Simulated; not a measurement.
# TaN: what the fields show

Input file:

```
crystal:
  lattice:
    - [0.0, 2.179, 2.179]
    - [2.179, 0.0, 2.179]
    - [2.179, 2.179, 0.0]
  atoms:
    - { symbol: Ta, position: [0.5057365764, 0.5057365764, 0.4942634236] }
    - { symbol: "N", position: [0.0, 0.0, 0.0] }
basis:
  ecutwfc: 420
kpoints:
  mp_grid: { grid: [18, 18, 18] }
hamiltonian:
  xc: pbe
scf:
  occupations: { method: gaussian, width: 0.15 }
output:
  forces: true
  stress: true
  eigenvalues: true
  write_density: true
  write_potential: true
  elf: true
  volumetric_format: npy
```

Run with:

```sh
dft run input.yaml --threads 1 --pin off --max-ram 2560MiB --backend cpu --events-out ev --progress --plain --runs-dir out
```

Below, planes, directions and counts refer to the conventional cell (a = 3.08 Å, b = 3.08 Å, c = 4.36 Å, α = 90.00°, β = 90.00°, γ = 90.00°).

Space group I4mm; changed on purpose from its base cell (all Ta atoms moved +0.025 Å, as atom 1 along Cartesian [0 0 1]); computed pressure about 15 GPa in this cell.

Level of theory: DFT PBE, scalar-relativistic, plane waves, PAW.

Core electrons are frozen (PAW), and the valence fields are smoothed inside the atomic spheres.

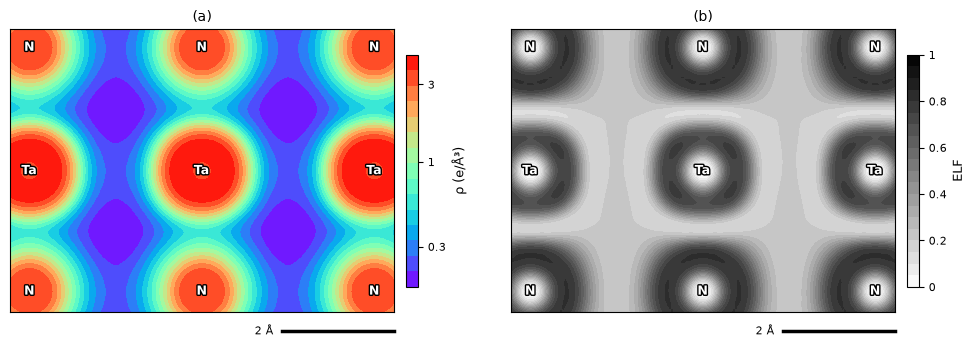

Figure 1. (a) valence pseudo-density; (b) electron localisation function on the (100) plane of the conventional cell.

**What does the map show?**

- Atoms in the plane: Ta and N.
- Ta–N (2.15 Å): the density is about 0.6 e/Å³ at the midpoint; the ELF peaks at about 0.80 in the valence shell of N, 0.6 Å from its nucleus, and is about 0.15 at the midpoint: no localised pair shows between them.
- Ta–Ta (3.08 Å): ρ at the midpoint is about 0.25 e/Å³; the ELF is about 0.20 at the midpoint: no shared electron pair shows on this line.
- Ta–N (2.20 Å): ρ at the midpoint is about 0.53 e/Å³; the ELF peaks at about 0.80 in the valence shell of N, 0.6 Å from its nucleus, and is about 0.15 at the midpoint; no shared electron pair shows on this line.
- Between the atoms the lowest density in this plane is 0.17 e/Å³.
- The features right at Ta lie inside the PAW spheres, where the map follows smoothed inner orbitals and isn't to be read closely.

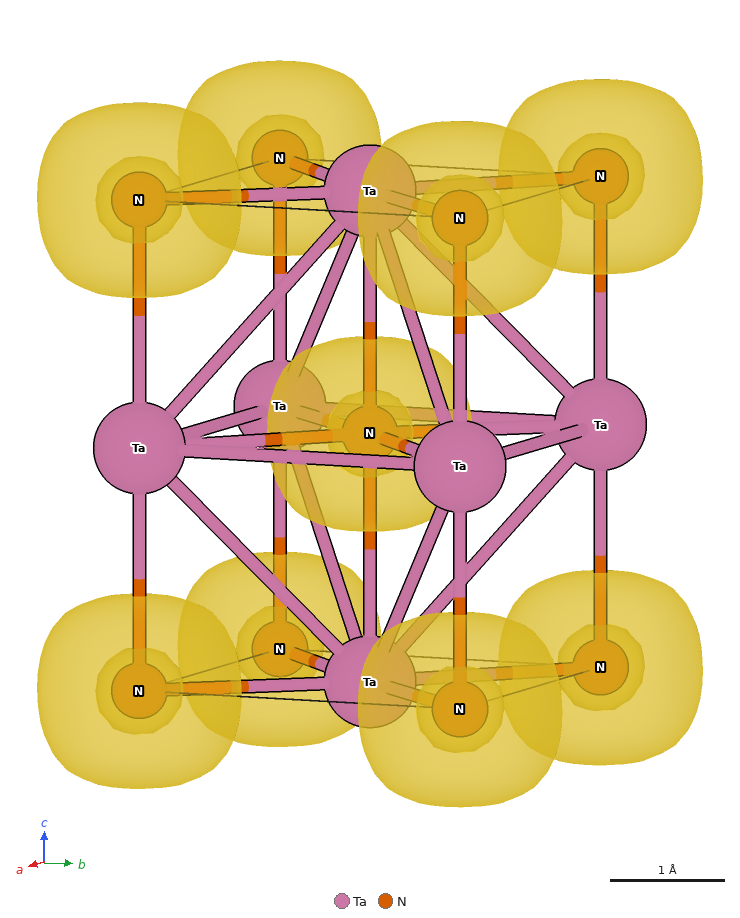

Figure 2. Isosurface of the electron localisation function at 0.6 (yellow), seen slightly off an axis. Core shells and regions of very low density are left out. Sticks mark near contacts.

**Describe the localisation domains.**

The ELF exceeds this value in two regions wrapped around N (the valence shell of each), counted in one cell of 4 atoms. Any copies at cell faces, edges or corners count once.

**Does the calculation give a band gap?**

It has no gap at the Fermi level in this calculation; for some compounds with open d or f shells that is a failure of the functional, or of the magnetic order tried, and not a property.

The PBE single point behind this (2 atoms in its input) took 17 s of wall time on one thread of Intel Xeon Platinum 8488C (Sapphire Rapids), with a peak memory of 0.5 GiB. The host was shared, so the time is rough. The program was a development build.
